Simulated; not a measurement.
Ba8Ti8NO24: molecular dynamics (part 5 of 5)

Ba8Ti8NO24 (defect cell, 41 atoms in the cell); DFT PBE, scalar-relativistic, plane waves, PAW, PAW set soft_1, spin-polarised; cutoff 420 eV, 1×1×1 k-mesh, Fermi–Dirac smearing of 0.02 eV, collinear spins. The structure derives from an entry of the Crystallography Open Database. It belongs to a series of runs on one base structure; here: dynamics from the start.

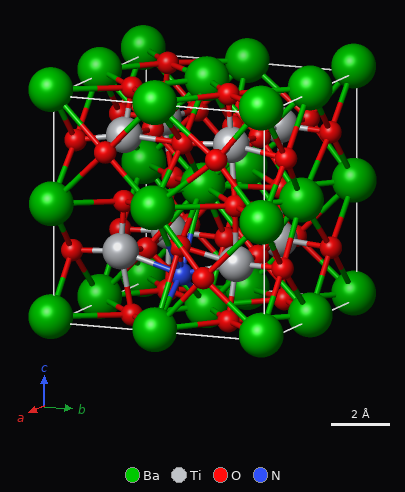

*The geometry at step 300 of the log (ball-and-stick view of the cell of the calculation, seen slightly off an axis).*

Trajectory as extended XYZ, continued:
```
41
Lattice="7.9810 0.0000 0.0000 0.0000 7.9810 0.0000 0.0000 0.0000 8.0461" Properties=species:S:1:pos:R:3:forces:R:3 step=284 time_fs=284.0 energy=-81649.35104 temperature=1198.3
Ba    0.0260   -0.1624    0.1737   -0.9508   1.2152   1.2913
Ti    2.1598    1.8478    2.3918   -1.0978  -0.7746  -1.7953
O     2.1086    1.9403    4.1813   -0.6143  -0.0876   0.3653
O     2.3752   -0.0574    2.3566   -1.1248   1.0712  -0.4101
O     0.0826    1.8495    1.8686    1.2478   0.4195   1.5834
Ba    0.1068   -0.0710    4.2211   -1.0694  -0.5559   0.0945
Ti    1.9507    1.6724    6.3184    0.2294   2.1270   1.4590
O     2.3543    1.9903    8.2410   -1.4551  -0.9290  -1.9662
O     2.1915   -0.0644    5.9574   -0.1362   0.6113   0.7345
O     0.1334    1.8324    6.4277    1.4422   0.1129  -1.6343
Ba    0.1019    3.8720    0.0968   -0.0686  -0.5353   0.4584
Ti    1.8644    5.8601    2.3490    2.1762  -0.6594   0.8958
O     2.1373    5.9735    4.2627   -0.8128   0.2319  -1.1349
O     2.2979    3.9559    2.3118   -0.9023  -0.3410  -0.4919
O     0.2029    5.6510    2.0297   -1.1635   1.3659   0.4296
Ba   -0.0358    3.7898    4.4037    1.5997   0.5934   0.7243
Ti    1.9533    5.9927    6.3444    0.3547  -2.5122  -0.1053
O     1.9540    6.2393    8.2425    1.4217  -0.9814  -0.4464
O     2.0881    3.9778    6.0073   -1.1497   0.7394   1.8225
O     0.2200    6.2195    6.4036   -1.1860  -1.0832  -2.2220
Ba    3.9717   -0.0164    0.1569    0.8812  -0.2636   0.7033
Ti    6.0526    1.7666    2.2553   -0.5140   0.0683  -1.0247
O     6.1002    2.0709    4.0496    0.3981  -0.8354   1.1174
O     5.9275   -0.0961    2.1632    0.7765  -0.1214  -0.6135
O     4.2394    1.9795    2.0303   -1.3644  -0.0703   0.7327
Ba    4.1494   -0.3148    4.2751   -0.2986   1.3677   0.0108
Ti    5.8757    1.8322    6.2740    0.5543  -0.7983   2.3560
O     6.1075    2.0221    8.1189   -0.5506  -1.2764  -1.4040
O     6.1204   -0.0614    6.2458   -0.0275   0.7705  -0.6743
O     4.1125    1.9985    6.1041   -1.0940  -0.5732  -0.0371
Ba    3.7660    3.9616    0.1127    1.1066  -0.1210   0.1873
Ti    5.7166    5.9177    2.2152    1.2164   0.6000   0.0071
O     6.0517    6.0478    4.2172    0.5188  -0.4323   0.2536
O     6.4643    4.2319    2.6569    0.4826  -0.4657   2.4253
O     3.9708    5.8831    2.0936    0.6635   0.0263   0.0464
Ba    3.8026    3.8295    4.3586    2.0246   0.8850  -0.7887
Ti    5.9234    5.7771    6.3419   -1.0486   0.2353  -0.8507
O     6.2736    5.9557    8.0721   -0.8278   0.1539   1.2855
O     6.1099    3.8506    6.2844    0.5146   1.8771  -0.9055
O     4.0609    6.0158    6.3589    1.0834  -0.2685  -0.1700
N     5.8571    3.9702    9.6420   -1.2358  -0.7862  -2.3091
41
Lattice="7.9810 0.0000 0.0000 0.0000 7.9810 0.0000 0.0000 0.0000 8.0461" Properties=species:S:1:pos:R:3:forces:R:3 step=300 time_fs=300.0 energy=-81649.56277 temperature=1266.5
Ba   -0.0368   -0.1328    0.1910    0.4433  -0.2030   0.7367
Ti    2.0670    1.7752    2.2860   -0.0997   0.3469   0.2789
O     2.1363    1.9362    4.2159    0.0054  -0.1829   0.4256
O     2.2904    0.0270    2.2484   -0.0114  -1.0810   0.4691
O     0.2729    1.7395    2.1734   -1.8408   1.1032  -0.6044
Ba    0.0791   -0.0615    4.2176   -0.7748  -0.9945   0.0087
Ti    2.0359    1.5427    6.2814    0.4029   3.1151   0.8059
O     2.2185    1.7890    8.2710   -1.0525   0.8728  -1.2867
O     1.9124   -0.1559    6.2547    0.9979   1.0513  -0.9969
O     0.2226    2.0429    6.2352   -1.0286  -0.6648   0.3639
Ba    0.1256    3.8845    0.0888   -0.2890  -0.1507   1.1614
Ti    1.9100    5.8882    2.3079   -0.2532  -1.3739  -0.3233
O     1.9594    5.9694    4.1345    0.8352   0.6663   1.2194
O     2.2873    4.0158    2.2578   -0.3512  -0.5116  -0.3703
O     0.1632    5.7387    2.0773   -0.3616   1.0542  -0.5895
Ba    0.0366    3.7650    4.3822    0.8964   0.9480   0.1583
Ti    1.9356    5.9149    6.3612   -0.4083  -0.9808   0.8845
O     2.2962    6.2408    8.3252   -1.9369  -1.3440  -1.5923
O     1.9227    4.1475    6.1480    0.4847  -0.6689   0.5249
O     0.1300    6.2152    6.2864   -0.3908  -1.3336   0.3609
Ba    3.9991   -0.0100    0.1793    0.7103  -0.2848   0.5037
Ti    6.0062    1.6679    2.2990   -0.6156   1.8559   0.4980
O     5.9790    1.7795    4.0730    0.4436   0.5506   1.2501
O     6.0560   -0.1492    2.1969    0.4555  -0.4440  -1.4268
O     4.2610    1.8763    2.0883   -1.1487   0.1933   0.2126
Ba    4.1536   -0.2714    4.2593   -0.5314   0.8802   0.1918
Ti    6.0129    1.8053    6.4348   -0.8477   0.4440  -2.8255
O     5.8587    2.0310    8.0972    1.3238  -1.2074   1.3249
O     6.1993    0.0417    6.1371   -0.4119   0.1373   1.0784
O     3.9628    1.9897    6.2651    0.6294  -0.3979  -0.6750
Ba    3.7679    3.9537    0.1331    0.4212  -0.5014   0.0801
Ti    5.7303    5.9261    2.1473    1.7357  -2.1105   1.7396
O     6.0844    6.0399    4.2714   -0.0899  -0.0817  -0.0367
O     6.3878    4.0735    2.7368   -1.0169   0.2245  -0.1251
O     4.0028    5.9850    2.1073    0.6826  -0.0271   0.7624
Ba    3.8076    3.8159    4.4073    1.2800   0.4049  -0.8096
Ti    5.8862    5.8055    6.3855    0.2007   0.8363  -1.7425
O     6.0572    5.7743    8.2093    0.7924   2.1072   0.3287
O     6.0984    4.0578    6.3401    0.2182  -1.9693  -1.1841
O     4.0607    6.0848    6.3529   -0.0396  -0.1591  -0.9217
N     5.7621    3.8537    9.6635    0.5414  -0.1191   0.1421
```

Timing: the PBE dynamics run behind this (41 atoms in its input) needed 27 min of wall time on 4 threads of Arm Neoverse V1, with a peak memory of 0.96 GiB. Launch command: `dft run input.yaml --threads 4 --pin off --max-ram 10240MiB --backend cpu --events-out ev --progress --plain --runs-dir out`. The host was shared, and the program was a development build.
